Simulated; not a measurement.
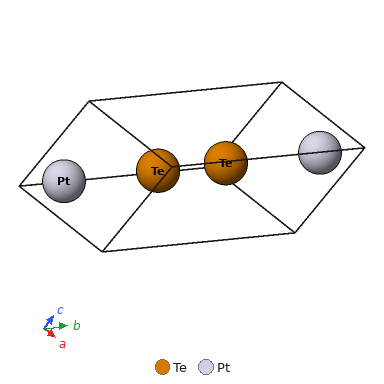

System: TePt, space group R-3m (No. 166). The picture shows the cell.

The given structure:
```yaml
crystal:
  lattice:
    - [1.98157, 1.14406, 6.66103]
    - [-1.98157, 1.14406, 6.66103]
    - [0.00000, -2.28812, 6.66103]
  atoms:
    - { symbol: Te, position: [0.59800, 0.59800, 0.59800] }
    - { symbol: Te, position: [0.40200, 0.40200, 0.40200] }
    - { symbol: Pt, position: [0.87033, 0.87033, 0.87033] }
    - { symbol: Pt, position: [0.12967, 0.12967, 0.12967] }
```

Calculation: homogeneous strain of a crystal along one Voigt pattern with engineering shear, fractional coordinates fixed, by plane-wave density functional theory with PAW datasets, free energies less that of the undisturbed cell, pressure positive in compression; scalar-relativistic. Level: r2SCAN, no spin polarisation.

| setting | value |
| --- | --- |
| wave cutoff | 500 eV |
| k mesh | 12×12×12 |
| occupations | Gaussian |
| smearing width | 0.15 eV |
| k shift | (0, 0, 0) (mesh steps) |
| start | as given |
| strain pattern | (1, 0, 0, 0, 0, 0) (xx yy zz yz xz xy with engineering shear) |

Predict the energy change, tensile stress summed over the strain pattern and pressure against strain. The strain takes the values −0.020, −0.010, 0.000, 0.005, 0.015.

The energy falls towards positive values, so the start isn't a stationary minimum along this path. The energy change falls from 14.82 meV/atom at strain −0.020 to −1.63 meV/atom at 0.015. The tensile stress summed over the strain pattern rises from −7.987 GPa at strain −0.020 to 1.005 GPa at 0.015, and changes sign near 0.011. The pressure falls from 5.914 GPa at strain −0.020 to 0.512 GPa at 0.015.

```csv
strain,energy change (meV/atom),tensile stress summed over the strain pattern (GPa),pressure (GPa)
-0.020,14.82,-7.987,5.914
-0.010,5.51,-5.214,4.226
0.000,0.00,-2.606,2.657
0.005,-1.40,-1.362,1.915
0.015,-1.63,1.005,0.512
```

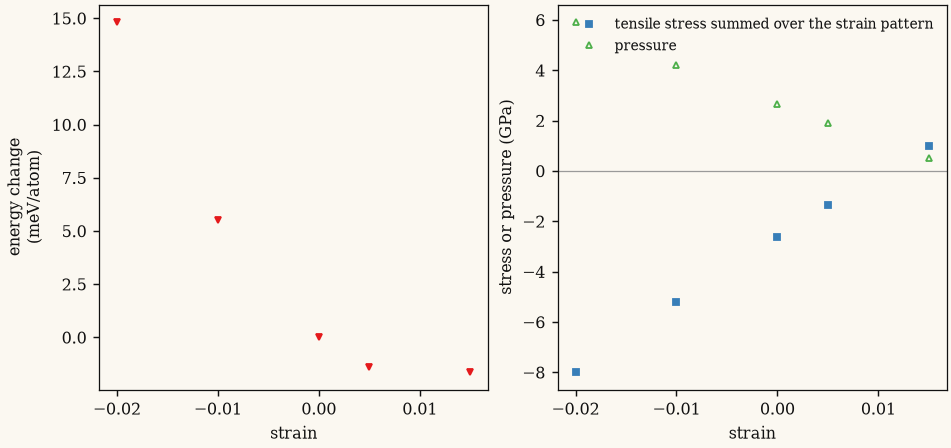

Caveats: reference crystal is not relaxed.

Time and hardware: 5 of the runs behind this (r2SCAN single point; inputs of 4 atoms) needed 74 s to 3 min of wall time each (median 2.9 min), on one thread of Intel Xeon Platinum 8259CL (Skylake/Cascade Lake). Launch command: `dft run input.yaml --threads 1 --pin off --max-ram 2560MiB --backend cpu --events-out ev --progress --plain --runs-dir out`. The hosts were shared, so the times are rough. The program was a development build.
